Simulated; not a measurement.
## Two runs on TiO

System: TiO (Fm-3m, 4 atoms in the cell).
Method of the first run: DFT, PBEsol+U, PAW, plane waves, scalar-relativistic, Ueff = 4.5 eV on Ti d, spin-polarised.

The structure derives from an entry of the Crystallography Open Database. Text and figures count atoms from 1; the logs count them from 0 in places.

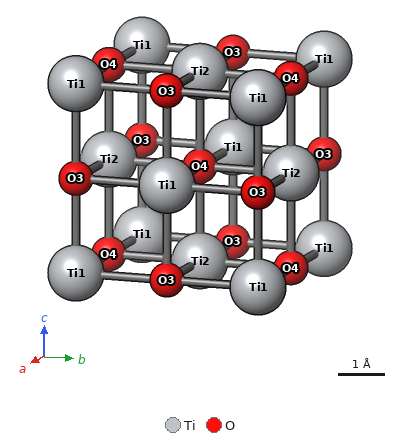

**Figure 1.** The structure (ball-and-stick view of the cell 2 times as large as that of the calculation, set on its symmetry axes, seen slightly off an axis; atoms are numbered from 1 in the order of the input).

## The input, the first run
```yaml
crystal:
  lattice:
    - [0.0, -2.1465, -2.1465]
    - [-4.293, -2.1465, -2.1465]
    - [0.0, 2.1465, -2.1465]
  atoms:
    - { symbol: Ti, position: [0.0, 0.0, 0.0], spin: 1.0 }
    - { symbol: Ti, position: [0.0, 0.5, 0.5], spin: -1.0 }
    - { symbol: O, position: [0.5, 0.0, 0.5] }
    - { symbol: O, position: [0.5, 0.5, 0.0] }
magnetization:
  spin_polarized: true
hamiltonian:
  xc: pbesol
  pseudopotentials: { kind: paw }
  hubbard: { sites: [{ species: Ti, l: d, u_eff: 4.5 }] }
basis:
  ecutwfc: 420
kpoints:
  mp_grid: { grid: [8, 5, 7] }
scf:
  occupations: { method: gaussian, width: 0.05 }
  lower_state_search: "off"
output:
  forces: true
  stress: true
```

Hardware: 2 threads of an x86-64 CPU, shared host.

## Output, shortened to warnings, some set-up lines, iterations and results (the first run)
```
Warning: crystal.symmetry: narrowed to the stabiliser of the k-point mesh — unitary ops 16 → 4, anti-unitary 16 → 4; excluded 24 operations that carry a point of the 8×5×7 mesh (shift [0, 0, 0]) off the mesh (the run samples exactly the mesh kpoints.mp_grid names, as under crystal.symmetry.detect: false, and its converged state has the mesh's symmetry, not the crystal's; ε∞, the Born charges and …
Basis set: ecut = 420 eV, 775 PW (Γ), exchange–correlation on 48×72×48 points (8 copies of the dense FFT grid, shifted against one another)
Symmetry: 4 space group operations
k-points: 84 of 280
Initial density: superposition of atomic densities (chi_scale 0.1, normalization cell, long waves kept (reshape's long-wave potential 0.00 eV rms))
[...]
SCF iter   1: F=—  HF=-6065.025645 eV  |F-HF|=—  |Δ(HF+E_count)|=         —  Δρ=4.62e-2 (↑4.62e-2 ↓4.62e-2)  dr2=1.99e0  dr2_m=1.14e-1  M=0.000 μB ∫|m|=2.286 μB  β_m=1.00  …
SCF iter   2: F=—  HF=-6065.561316 eV  |F-HF|=—  |Δ(HF+E_count)|=   5.36e-1  Δρ=2.72e-2 (↑2.72e-2 ↓2.72e-2)  dr2=5.16e-1  dr2_m=5.93e-2  M=0.000 μB ∫|m|=2.706 μB  β_m=1.00  …
SCF iter   3: F=—  HF=-6066.040017 eV  |F-HF|=—  |Δ(HF+E_count)|=   4.79e-1  Δρ=1.45e-2 (↑1.45e-2 ↓1.45e-2)  dr2=1.20e-1  dr2_m=1.95e-2  M=0.000 μB ∫|m|=2.946 μB  β_m=1.00  …
SCF iter   4: F=—  HF=-6066.391226 eV  |F-HF|=—  |Δ(HF+E_count)|=   3.51e-1  Δρ=4.67e-3 (↑4.67e-3 ↓4.67e-3)  dr2=7.67e-3  dr2_m=5.27e-3  M=0.000 μB ∫|m|=3.103 μB  β_m=1.00  …
SCF iter   5: F=—  HF=-6066.622255 eV  |F-HF|=—  |Δ(HF+E_count)|=   2.31e-1  Δρ=4.13e-3 (↑4.13e-3 ↓4.13e-3)  dr2=5.08e-3  dr2_m=4.54e-3  M=0.000 μB ∫|m|=3.226 μB  β_m=1.00  …
[... 9 lines ...]
SCF iter  15: F=—  HF=-6067.398267 eV  |F-HF|=—  |Δ(HF+E_count)|=   1.94e-5  Δρ=1.11e-4 (↑1.11e-4 ↓1.11e-4)  dr2=3.36e-6  dr2_m=2.15e-6  M=0.000 μB ∫|m|=3.523 μB  β_m=0.98  …
SCF iter  16: F=—  HF=-6067.398205 eV  |F-HF|=—  |Δ(HF+E_count)|=   6.19e-5  Δρ=4.82e-5 (↑4.82e-5 ↓4.82e-5)  dr2=6.48e-7  dr2_m=4.03e-7  M=0.000 μB ∫|m|=3.524 μB  β_m=0.99  …
SCF iter  17: F=—  HF=-6067.398194 eV  |F-HF|=—  |Δ(HF+E_count)|=   1.14e-5  Δρ=1.52e-5 (↑1.52e-5 ↓1.52e-5)  dr2=1.10e-7  dr2_m=3.72e-8  M=0.000 μB ∫|m|=3.523 μB  β_m=1.00  …
SCF iter  18: F=-6067.398193 eV  HF=-6067.398193 eV  |F-HF|=6.17e-9  |Δ(HF+E_count)|=   1.26e-7  Δρ=3.03e-6 (↑3.03e-6 ↓3.03e-6)  dr2=6.72e-9  dr2_m=9.70e-10  M=0.000 μB …
SCF 1 converged in 18 iterations: F = -6067.398193 eV  dr2 = 6.72e-9
SCF converged after 18 iterations
Magnetization: 0.0000 μB (18.0000 up, 18.0000 down)
Absolute magnetization: 3.5187 μB (∫|ρ↑−ρ↓|, with the PAW one-centre terms)
Spin contamination: 1.7130 ħ² per cell (⟨S²⟩ above its minimum at these occupations)
Per-site moments (μB) at R_I (Å): [(1.2735669317162261, 0.88543125), (-1.2735669317162261, 0.88543125), (-0.02297713296377487, 0.88543125), (0.02297713296377487, 0.88543125)]
Free energy (F): -6067.398193 eV
Harris-Foulkes:  -6067.398193 eV  (|F-HF|=6.17e-9)
Internal energy: -6067.396795 eV  (E = F + TS)
E sigma→0 (E₀):  -6067.397494 eV
Entropy (-TS):   -0.001398 eV (-0.350 meV/atom)
Fermi energy:    16.190136 eV
--- Per-component energies (eV) ---
  E_band       = -190.224701
  E_kinetic    = 909.211173
  E_local      = -1860.975208  (includes V_loc(G=0)·N_el)
  E_nonlocal   = 125.163000
  E_hartree    = 747.994276
  E_xc         = -342.540039
  E_vxc        = -434.669637  (∫ρ·V_xc dr)
  E_hubbard    = 3.883788  (on-site DFT+U / exact-exchange correction)
  E_vhub       = -4.556004  (the Hubbard potential's part of the band-sum identity)
  E_paw        = -2355.989247  (= ΣΔE_a)
  E_vpaw       = -420.391763  (= ΣTr[D̂ρ^β])
  E_aug_tail   = 0.005161  (compensation charges beyond the density's cutoff)
  E_ewald      = -3294.499044
  E_core_change = 0.349344  (= ΣΔE_core)
  E_smearing   = -0.001398  (= −TS)
  E_closure    = 0.000000  (closes the sum)
  Σ components = -6067.398193   (vs F -6067.398193, Δ=0.00e0)
--- Forces (eV/Å), atoms counted from 1 ---
  atom   1  Ti     0.00000000     0.00000000     0.00000000
  atom   2  Ti     0.00000000     0.00000000     0.00000000
  atom   3  O      0.00000000     0.00000000     0.00000000
  atom   4  O      0.00000000     0.00000000     0.00000000
  max |Σ_I F_I| component: 5.32e-30 eV/Å
--- Stress (GPa, compression-positive) ---
       33.648006      -0.015026      -0.015026
       -0.015090      19.339735       0.033436
       -0.015090       0.033436      19.339735
  P = ⅓ Tr σ = 24.1092 GPa (241.092 kbar)
Occupation matrices written to [file]
```

The input of the second run differs as follows (lines with − go, lines with + come):
```diff
-    - { symbol: Ti, position: [0.0, 0.5, 0.5], spin: -1.0 }
+    - { symbol: Ti, position: [0.0, 0.5, 0.5], spin: 1.0 }
+  algorithm: density_mixing
+  mixing: { algorithm: broyden, beta: 0.3 }
```

Predict how the results change.

With the same functional and potentials, the second run lies 289.1 meV per atom higher. The net moment of the cell goes from 0.00 to 3.90 μB. The pressure goes from 24.11 to 18.62 GPa. The SCF takes 43 iterations against 18.

## Output, shortened to warnings, some set-up lines, iterations and results (the second run)
```
Warning: crystal.symmetry: narrowed to the stabiliser of the k-point mesh — unitary ops 32 → 8; excluded 24 operations that carry a point of the 8×5×7 mesh (shift [0, 0, 0]) off the mesh (the run samples exactly the mesh kpoints.mp_grid names, as under crystal.symmetry.detect: false, and its converged state has the mesh's symmetry, not the crystal's; ε∞, the Born charges and the force constants …
Basis set: ecut = 420 eV, 775 PW (Γ), exchange–correlation on 48×72×48 points (8 copies of the dense FFT grid, shifted against one another)
Symmetry: 8 space group operations
k-points: 84 of 280
Initial density: superposition of atomic densities (chi_scale 0.1, normalization cell, long waves kept (reshape's long-wave potential 0.00 eV rms))
[...]
SCF iter   1: F=—  HF=-6064.840942 eV  |F-HF|=—  |Δ(HF+E_count)|=         —  Δρ=4.58e-2 (↑4.58e-2 ↓4.34e-2)  dr2=2.02e0  dr2_m=7.14e-2  M=2.112 μB ∫|m|=2.192 μB  β_m=1.00  …
SCF iter   2: F=—  HF=-6065.125328 eV  |F-HF|=—  |Δ(HF+E_count)|=   2.84e-1  Δρ=2.63e-2 (↑2.63e-2 ↓1.88e-2)  dr2=4.20e-1  dr2_m=2.00e-2  M=2.386 μB ∫|m|=2.400 μB  β_m=1.00  …
SCF iter   3: F=—  HF=-6065.447827 eV  |F-HF|=—  |Δ(HF+E_count)|=   3.22e-1  Δρ=1.48e-2 (↑1.48e-2 ↓8.70e-3)  dr2=7.90e-2  dr2_m=1.25e-2  M=2.634 μB ∫|m|=2.635 μB  β_m=1.00  …
SCF iter   4: F=—  HF=-6065.682814 eV  |F-HF|=—  |Δ(HF+E_count)|=   2.35e-1  Δρ=5.73e-3 (↑4.63e-3 ↓5.73e-3)  dr2=3.34e-3  dr2_m=8.51e-3  M=2.867 μB ∫|m|=2.869 μB  β_m=1.00  …
SCF iter   5: F=—  HF=-6065.836369 eV  |F-HF|=—  |Δ(HF+E_count)|=   1.54e-1  Δρ=6.49e-3 (↑6.49e-3 ↓5.05e-3)  dr2=3.89e-3  dr2_m=1.13e-2  M=3.086 μB ∫|m|=3.088 μB  β_m=1.00  …
[... 34 lines ...]
SCF iter  40: F=—  HF=-6066.241875 eV  |F-HF|=—  |Δ(HF+E_count)|=   2.51e-8  Δρ=1.69e-5 (↑1.69e-5 ↓1.25e-5)  dr2=1.84e-7  dr2_m=7.88e-9  M=3.899 μB ∫|m|=3.902 μB  β_m=1.20  …
SCF iter  41: F=—  HF=-6066.241875 eV  |F-HF|=—  |Δ(HF+E_count)|=   1.08e-7  Δρ=1.11e-5 (↑1.11e-5 ↓7.33e-6)  dr2=6.41e-8  dr2_m=4.14e-9  M=3.899 μB ∫|m|=3.902 μB  β_m=1.20  …
SCF iter  42: F=—  HF=-6066.241875 eV  |F-HF|=—  |Δ(HF+E_count)|=   4.07e-8  Δρ=7.46e-6 (↑7.46e-6 ↓5.15e-6)  dr2=1.97e-8  dr2_m=2.55e-9  M=3.899 μB ∫|m|=3.902 μB  β_m=1.20  …
SCF iter  43: F=-6066.241875 eV  HF=-6066.241875 eV  |F-HF|=5.60e-8  |Δ(HF+E_count)|=   1.08e-8  Δρ=7.17e-6 (↑7.17e-6 ↓4.49e-6)  dr2=1.60e-8  dr2_m=1.67e-9  M=3.899 μB …
SCF 1 converged in 43 iterations: F = -6066.241875 eV  dr2 = 1.60e-8
this state was not tested for a lower state beside it, because the mixer in use, unlike msr1, does not test its closes by its own steps (another_mixer; see scf.mixing.algorithm and scf.lower_state_search)
SCF converged after 43 iterations
Magnetization: 3.8991 μB (19.9496 up, 16.0504 down)
Absolute magnetization: 3.8997 μB (∫|ρ↑−ρ↓|, with the PAW one-centre terms)
Spin contamination: 0.0244 ħ² per cell (⟨S²⟩ above its minimum at these occupations)
Per-site moments (μB) at R_I (Å): [(1.2808065563297197, 0.88543125), (1.2808065563297193, 0.88543125), (0.03730505569181009, 0.88543125), (0.037305055691810134, 0.88543125)]
Free energy (F): -6066.241875 eV
Harris-Foulkes:  -6066.241875 eV  (|F-HF|=5.60e-8)
Internal energy: -6066.236377 eV  (E = F + TS)
E sigma→0 (E₀):  -6066.239126 eV
Entropy (-TS):   -0.005498 eV (-1.375 meV/atom)
Fermi energy:    17.021425 eV
--- Per-component energies (eV) ---
  E_band       = -191.089431
  E_kinetic    = 908.108311
  E_local      = -1855.860220  (includes V_loc(G=0)·N_el)
  E_nonlocal   = 123.427541
  E_hartree    = 743.930482
  E_xc         = -342.559127
  E_vxc        = -434.756571  (∫ρ·V_xc dr)
  E_hubbard    = 5.807239  (on-site DFT+U / exact-exchange correction)
  E_vhub       = -0.767776  (the Hubbard potential's part of the band-sum identity)
  E_paw        = -2354.946053  (= ΣΔE_a)
  E_vpaw       = -419.108752  (= ΣTr[D̂ρ^β])
  E_aug_tail   = 0.005148  (compensation charges beyond the density's cutoff)
  E_ewald      = -3294.499044
  E_core_change = 0.349344  (= ΣΔE_core)
  E_smearing   = -0.005498  (= −TS)
  E_closure    = -0.000000  (closes the sum)
  Σ components = -6066.241875   (vs F -6066.241875, Δ=0.00e0)
--- Forces (eV/Å), atoms counted from 1 ---
  atom   1  Ti     0.00000000     0.00000000     0.00000000
  atom   2  Ti     0.00000000     0.00000000     0.00000000
  atom   3  O      0.00000000    -0.00000000     0.00000000
  atom   4  O      0.00000000    -0.00000000     0.00000000
  max |Σ_I F_I| component: 7.10e-30 eV/Å
--- Stress (GPa, compression-positive) ---
       18.594099       0.042250       0.042250
        0.042274      18.629646      -0.069256
        0.042274      -0.069256      18.629646
  P = ⅓ Tr σ = 18.6178 GPa (186.178 kbar)
Occupation matrices written to [file]
```

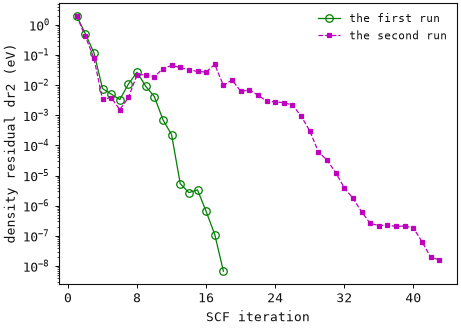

**Figure 2.** Convergence of the two runs: density residual dr2 against the SCF iteration. The first run takes 18 iterations in all, and the second run takes 43.

## The two runs side by side

```csv
quantity,the first run,the second run
outcome,converged,converged
free energy per atom (eV),−1516.8495,−1516.5605
"energy per atom, smearing taken to zero (eV)",−1516.8494,−1516.5598
net moment of the cell (μB),0.00,3.90
absolute moment of the cell (μB),3.52,3.90
pressure (GPa),24.11,18.62
largest force (eV/Å),0.000,0.000
SCF iterations,18,43
irreducible k-points,84,84
plane waves at Γ,775,775
wall time (shared host),3.8 s,10 s
```

For the first run: Warnings: the k-point mesh lowers the symmetry that the run can use. The cell is under a pressure of 24 GPa at this level, so it is not at its volume of zero pressure. For the second run: Warnings: no lower state was ruled out; the k-point mesh lowers the symmetry that the run can use. The cell is under a pressure of 18.6 GPa at this level, so it is not at its volume of zero pressure.
